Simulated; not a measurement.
# What a change does: single-point calculation on TiSi

System: TiSi (2 atoms in the cell).
Method of run 1: DFT PBE, scalar-relativistic, plane waves, PAW, no spin polarisation.

The structure derives from a Materials Project entry. Text and figures count atoms from 1; the logs count them from 0 in places.

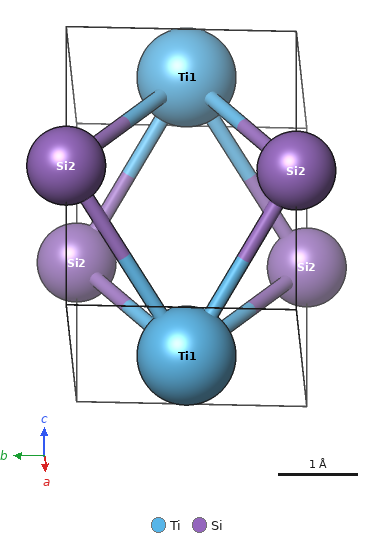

Fig. 1: The input geometry (ball-and-stick view of the cell of the calculation, seen at an oblique angle; atoms are numbered from 1 in the order of the input).

### The input, run 1
```yaml
crystal:
  lattice:
    - [1.9647231986, -2.1627717437, 0.0]
    - [1.9647231986, 2.1627717437, 0.0]
    - [0.0, 0.0, 3.8886095708]
  atoms:
    - { symbol: Ti, position: [0.5, 0.5, 0.0] }
    - { symbol: Si, position: [0.0, 0.0, 0.5] }
basis:
  ecutwfc: 420
kpoints:
  mp_grid: { grid: [16, 16, 12] }
hamiltonian:
  xc: pbe
scf:
  occupations: { method: gaussian, width: 0.1 }
output:
  forces: true
  stress: true
  eigenvalues: true
```

Command:
```bash
dft run input.yaml --threads 1 --pin off --max-ram 1331MiB --backend cpu --events-out ev --progress --plain --runs-dir out
```

Hardware: 1 thread of an x86-64 CPU, shared host.

### Output, shortened to warnings, some set-up lines, iterations and results (run 1)
```
Basis set: ecut = 420 eV, 649 PW (Γ), exchange–correlation on 40×40×54 points (8 copies of the dense FFT grid, shifted against one another)
Symmetry: 8 space group operations
k-points: 511 of 3072
Initial density: superposition of atomic densities (neutral atoms: chi_scale 0, normalization atom), corrected by the library's trained network
[...]
SCF iter   1: F=—  HF=-3136.356127 eV  |F-HF|=—  |Δ(HF+E_count)|=         —  Δρ=4.11e-3  dr2=6.29e-3  ethr=1.77e-3  ⟨swp⟩=5.0  Hψ=32800  notcnv=0
SCF iter   2: F=—  HF=-3136.355395 eV  |F-HF|=—  |Δ(HF+E_count)|=   7.33e-4  Δρ=2.43e-3  dr2=2.65e-3  ethr=3.93e-5  ⟨swp⟩=1.0  Hψ=10220  notcnv=0
SCF iter   3: F=—  HF=-3136.355101 eV  |F-HF|=—  |Δ(HF+E_count)|=   2.94e-4  Δρ=2.09e-4  dr2=1.76e-5  ethr=1.66e-5  ⟨swp⟩=2.0  Hψ=7155  notcnv=0
SCF iter   4: F=—  HF=-3136.355097 eV  |F-HF|=—  |Δ(HF+E_count)|=   3.97e-6  Δρ=6.65e-5  dr2=1.91e-6  ethr=1.10e-7  ⟨swp⟩=2.0  Hψ=8297  notcnv=0
SCF iter   5: F=—  HF=-3136.355096 eV  |F-HF|=—  |Δ(HF+E_count)|=   3.50e-7  Δρ=2.23e-5  dr2=1.34e-7  ethr=1.19e-8  ⟨swp⟩=2.4  Hψ=8227  notcnv=0
SCF iter   6: F=-3136.355096 eV  HF=-3136.355096 eV  |F-HF|=5.49e-9  |Δ(HF+E_count)|=   1.85e-8  Δρ=5.99e-6  dr2=9.45e-9  ethr=6.25e-10  ⟨swp⟩=3.8  Hψ=17142  notcnv=0
SCF 1 converged in 6 iterations: F = -3136.355096 eV  dr2 = 9.45e-9
SCF converged after 6 iterations
Free energy (F): -3136.355096 eV
Harris-Foulkes:  -3136.355096 eV  (|F-HF|=5.49e-9)
Internal energy: -3136.348031 eV  (E = F + TS)
E sigma→0 (E₀):  -3136.351564 eV
Entropy (-TS):   -0.007065 eV (-3.533 meV/atom)
Fermi energy:    11.625486 eV
--- Per-component energies (eV) ---
  E_band       = -157.194780
  E_kinetic    = 311.034997
  E_local      = -1018.036016  (includes V_loc(G=0)·N_el)
  E_nonlocal   = 33.440855
  E_hartree    = 429.093742
  E_xc         = -152.573435
  E_vxc        = -168.627174  (∫ρ·V_xc dr)
  E_paw        = -1560.117014  (= ΣΔE_a)
  E_vpaw       = -173.195780  (= ΣTr[D̂ρ^β])
  E_aug_tail   = 0.000129  (compensation charges beyond the density's cutoff)
  E_ewald      = -1179.191288
  E_smearing   = -0.007065  (= −TS)
  E_closure    = -0.000000  (closes the sum)
  Σ components = -3136.355096   (vs F -3136.355096, Δ=0.00e0)
--- Forces (eV/Å), atoms counted from 1 ---
  atom   1  Ti     0.00000000     0.00000000     0.00000000
  atom   2  Si    -0.00000000     0.00000000     0.00000000
  max |Σ_I F_I| component: 1.97e-31 eV/Å
--- Stress (GPa, compression-positive) ---
      -15.396393       0.000000       0.000000
        0.000000     -11.038956       0.000000
        0.000000       0.000000     -12.141482
  P = ⅓ Tr σ = -12.8589 GPa (-128.589 kbar)
```

For run 2 the input was changed thus:
```diff
-    - [1.9647231986, -2.1627717437, 0.0]
-    - [1.9647231986, 2.1627717437, 0.0]
-    - [0.0, 0.0, 3.8886095708]
+    - [1.8762885882, -2.2235495917, 0.0]
+    - [1.8801850163, 2.2268913592, 0.0]
+    - [0.0, 0.0, 3.9464293676]
-    - { symbol: Ti, position: [0.5, 0.5, 0.0] }
-    - { symbol: Si, position: [0.0, 0.0, 0.5] }
+    - { symbol: Ti, position: [0.5, 0.5, -0.0157731443] }
+    - { symbol: Si, position: [0.0, 0.0, 0.5157731443] }
-  mp_grid: { grid: [16, 16, 12] }
+  mp_grid: { grid: [12, 12, 10] }
```

What does this change do to the results?

With the same functional and potentials, run 2 lies 4.2 meV per atom higher (other lines of the input change too). The pressure goes from −12.86 to −11.68 GPa. The largest force goes from 0.000 to 0.611 eV/Å. The volume per atom goes from 16.52 to 16.49 Å³. The number of SCF iterations is the same. The irreducible k-points go from 511 to 444. The plane waves at Γ go from 649 to 621.

### Output, shortened to warnings, some set-up lines, iterations and results (run 2)
```
Basis set: ecut = 420 eV, 621 PW (Γ), exchange–correlation on 40×40×54 points (8 copies of the dense FFT grid, shifted against one another)
Symmetry: 2 space group operations
k-points: 444 of 1440 (time reversal used)
Initial density: superposition of atomic densities (neutral atoms: chi_scale 0, normalization atom), corrected by the library's trained network
[...]
SCF iter   1: F=—  HF=-3136.348448 eV  |F-HF|=—  |Δ(HF+E_count)|=         —  Δρ=4.83e-3  dr2=9.33e-3  ethr=1.77e-3  ⟨swp⟩=5.0  Hψ=28678  notcnv=0
SCF iter   2: F=—  HF=-3136.347291 eV  |F-HF|=—  |Δ(HF+E_count)|=   1.16e-3  Δρ=2.93e-3  dr2=4.33e-3  ethr=5.83e-5  ⟨swp⟩=1.0  Hψ=8880  notcnv=0
SCF iter   3: F=—  HF=-3136.346689 eV  |F-HF|=—  |Δ(HF+E_count)|=   6.02e-4  Δρ=4.64e-4  dr2=1.28e-4  ethr=2.71e-5  ⟨swp⟩=2.2  Hψ=6585  notcnv=0
SCF iter   4: F=—  HF=-3136.346659 eV  |F-HF|=—  |Δ(HF+E_count)|=   3.05e-5  Δρ=1.41e-4  dr2=1.26e-5  ethr=8.00e-7  ⟨swp⟩=2.1  Hψ=7610  notcnv=0
SCF iter   5: F=—  HF=-3136.346635 eV  |F-HF|=—  |Δ(HF+E_count)|=   2.41e-5  Δρ=3.77e-5  dr2=4.53e-7  ethr=7.89e-8  ⟨swp⟩=2.1  Hψ=7088  notcnv=0
SCF iter   6: F=-3136.346635 eV  HF=-3136.346635 eV  |F-HF|=3.14e-9  |Δ(HF+E_count)|=   9.16e-9  Δρ=1.06e-5  dr2=2.04e-8  ethr=6.25e-10  ⟨swp⟩=5.0  Hψ=23574  notcnv=0
SCF 1 converged in 6 iterations: F = -3136.346635 eV  dr2 = 2.04e-8
SCF converged after 6 iterations
Free energy (F): -3136.346635 eV
Harris-Foulkes:  -3136.346635 eV  (|F-HF|=3.14e-9)
Internal energy: -3136.341059 eV  (E = F + TS)
E sigma→0 (E₀):  -3136.343847 eV
Entropy (-TS):   -0.005576 eV (-2.788 meV/atom)
Fermi energy:    11.569518 eV
--- Per-component energies (eV) ---
  E_band       = -157.105514
  E_kinetic    = 311.376226
  E_local      = -1023.537574  (includes V_loc(G=0)·N_el)
  E_nonlocal   = 33.486794
  E_hartree    = 431.795649
  E_xc         = -152.701986
  E_vxc        = -168.794499  (∫ρ·V_xc dr)
  E_paw        = -1560.145797  (= ΣΔE_a)
  E_vpaw       = -173.229370  (= ΣTr[D̂ρ^β])
  E_aug_tail   = 0.000126  (compensation charges beyond the density's cutoff)
  E_ewald      = -1176.614497
  E_smearing   = -0.005576  (= −TS)
  E_closure    = 0.000000  (closes the sum)
  Σ components = -3136.346635   (vs F -3136.346635, Δ=0.00e0)
--- Forces (eV/Å), atoms counted from 1 ---
  atom   1  Ti     0.00000000     0.00000000     0.61099036
  atom   2  Si    -0.00000000     0.00000000    -0.61103401
  max |Σ_I F_I| component: 4.37e-5 eV/Å
--- Stress (GPa, compression-positive) ---
      -11.648033      -0.098334      -0.000000
       -0.098333     -10.487994      -0.000000
       -0.000000      -0.000000     -12.915092
  P = ⅓ Tr σ = -11.6837 GPa (-116.837 kbar)
```

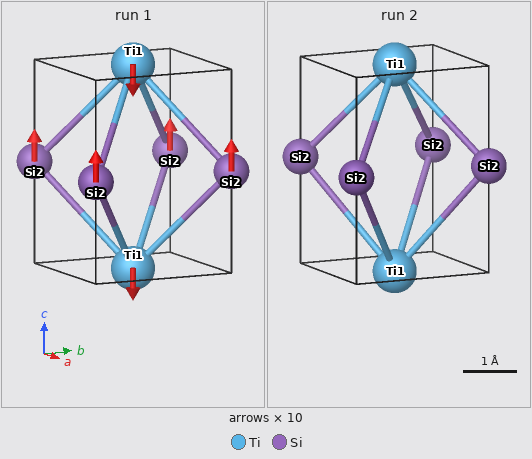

Fig. 2: The two input geometries at one scale (ball-and-stick view of the cell of the calculation, seen slightly off an axis). The red arrows on the first give the shifts of the atoms relative to the cell, with their mean removed, magnified 10 times. The largest moves relative to the cell, 0.062 Å, are those of Ti1 and Si2. By element the largest moves are Ti 0.062 Å, Si 0.062 Å. (The mean shift of all atoms is removed.) The drawn cell changes as follows: a 2.922 → 2.909 Å (−0.4 %), b 2.922 → 2.914 Å (−0.3 %), c 3.889 → 3.946 Å (+1.5 %), γ 95.5° → 99.7°; the volume changes by −0.2 %. Among the contacts that change: Ti1–Si2 2.908 → 3.058 Å, Ti1–Ti1 2.922 → 2.914 Å.

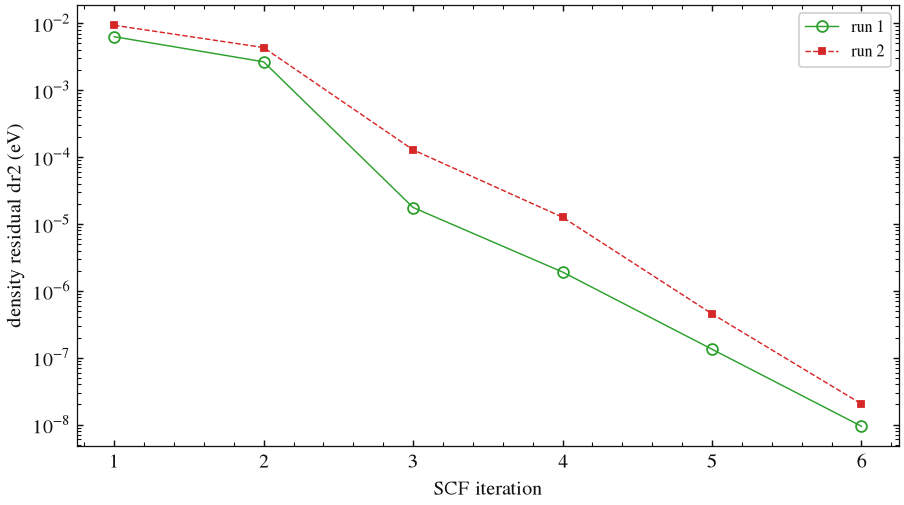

Fig. 3: Convergence of the two runs: density residual dr2 against the SCF iteration. Run 1 takes 6 iterations in all, and run 2 takes 6.

### The two runs side by side

| quantity | run 1 | run 2 |
| --- | --- | --- |
| outcome | converged | converged |
| free energy per atom (eV) | −1568.1775 | −1568.1733 |
| energy per atom, smearing taken to zero (eV) | −1568.1758 | −1568.1719 |
| gap on the mesh (eV) | 0.00 | 0.00 |
| pressure (GPa) | −12.86 | −11.68 |
| volume per atom (Å³) | 16.52 | 16.49 |
| largest force (eV/Å) | 0.000 | 0.611 |
| SCF iterations | 6 | 6 |
| irreducible k-points | 511 | 444 |
| plane waves at Γ | 649 | 621 |
| wall time (shared host) | 34 s | 37 s |

For run 1: The cell is under a tension of 12.9 GPa at this level, so it is not at its volume of zero pressure. For run 2: The cell is under a tension of 11.7 GPa at this level, so it is not at its volume of zero pressure.
